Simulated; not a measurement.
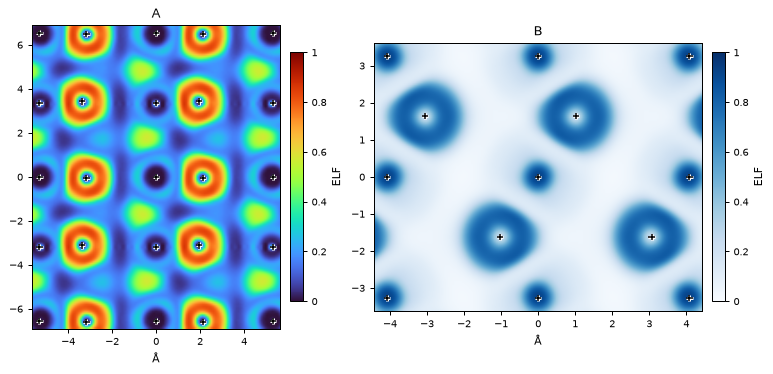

The electron localisation function of 2 systems, each on a plane through atoms (crosses mark nuclei in the plane).

Computed with DFT PBEsol, scalar-relativistic, plane waves, PAW.

System 1: CuO, the (011̄) plane of the conventional cell. Space group Cccm; computed without spin polarisation.

```yaml
crystal:
  lattice:
    - [0.00000, -4.08461, 0.00000]
    - [4.08872, 0.00000, 0.31923]
    - [-0.39732, 0.00000, 5.07650]
  atoms:
    - { symbol: Cu, position: [0.75000, 0.25000, 0.00000] }
    - { symbol: Cu, position: [0.25000, 0.75000, 0.00000] }
    - { symbol: Cu, position: [0.25000, 0.25000, 0.50000] }
    - { symbol: Cu, position: [0.75000, 0.75000, 0.50000] }
    - { symbol: O, position: [0.50004, 0.00000, 0.25000] }
    - { symbol: O, position: [0.00004, 0.50000, 0.25000] }
    - { symbol: O, position: [0.49996, 0.00000, 0.75000] }
    - { symbol: O, position: [0.99996, 0.50000, 0.75000] }
```

System 2: InGa₃N₄, the (110) plane of the conventional cell. Space group Cmc2₁; a generated structure, not necessarily the stable one.

```cif
data_structure
_symmetry_space_group_name_H-M 'P 1'
_symmetry_Int_Tables_number 1
_cell_length_a 6.5541
_cell_length_b 11.3364
_cell_length_c 5.3028
_cell_angle_alpha 90.000
_cell_angle_beta 90.000
_cell_angle_gamma 90.000
_cell_volume 393.99
loop_
_atom_site_label
_atom_site_type_symbol
_atom_site_fract_x
_atom_site_fract_y
_atom_site_fract_z
_atom_site_occupancy
In1 In 0.50000 0.58761 0.99951 1
In2 In 0.00000 0.08761 0.99951 1
Ga1 Ga 0.74626 0.83208 0.99902 1
Ga2 Ga 0.24626 0.33208 0.99902 1
Ga3 Ga 0.00000 0.58399 0.99628 1
Ga4 Ga 0.50000 0.08399 0.99628 1
Ga5 Ga 0.25374 0.83208 0.99902 1
Ga6 Ga 0.75374 0.33208 0.99902 1
In3 In 0.00000 0.91239 0.49951 1
In4 In 0.50000 0.41239 0.49951 1
Ga7 Ga 0.75374 0.66792 0.49902 1
Ga8 Ga 0.25374 0.16792 0.49902 1
Ga9 Ga 0.50000 0.91601 0.49628 1
Ga10 Ga 0.00000 0.41601 0.49628 1
Ga11 Ga 0.24626 0.66792 0.49902 1
Ga12 Ga 0.74626 0.16792 0.49902 1
N1 N 0.50000 0.59296 0.40255 1
N2 N 0.00000 0.09296 0.40255 1
N3 N 0.73254 0.82785 0.36625 1
N4 N 0.23254 0.32785 0.36625 1
N5 N 0.00000 0.58260 0.37113 1
N6 N 0.50000 0.08260 0.37113 1
N7 N 0.26746 0.82785 0.36625 1
N8 N 0.76746 0.32785 0.36625 1
N9 N 0.00000 0.90704 0.90255 1
N10 N 0.50000 0.40704 0.90255 1
N11 N 0.76746 0.67215 0.86625 1
N12 N 0.26746 0.17215 0.86625 1
N13 N 0.50000 0.91740 0.87113 1
N14 N 0.00000 0.41740 0.87113 1
N15 N 0.23254 0.67215 0.86625 1
N16 N 0.73254 0.17215 0.86625 1
```

> Which map belongs to which system?

Panel A is system 2, InGa₃N₄: the plane holds In, Ga and N. Ga–N (1.95 Å): the ELF peaks at about 0.85 in the valence shell of N, 0.7 Å from its nucleus, and is about 0.50 at the midpoint. Panel B is system 1, CuO: the plane holds Cu and O. Cu–O (1.93 Å): the ELF peaks at about 0.85 in the valence shell of O, 0.6 Å from its nucleus, and is about 0.20 at the midpoint; no localised pair shows between them.

Of two timed runs behind this (PBEsol cell relaxation; inputs of 4 to 16 atoms), the shorter took 85 s of wall time and the longer 3.5 min, on 4 threads of Arm Neoverse V2 or Intel Xeon Platinum 8259CL (Skylake/Cascade Lake). Launch command: `dft run input.yaml --threads 4 --pin off --max-ram 10240MiB --backend cpu --events-out ev --progress --plain --runs-dir out`. The hosts were shared, and the program was a development build.
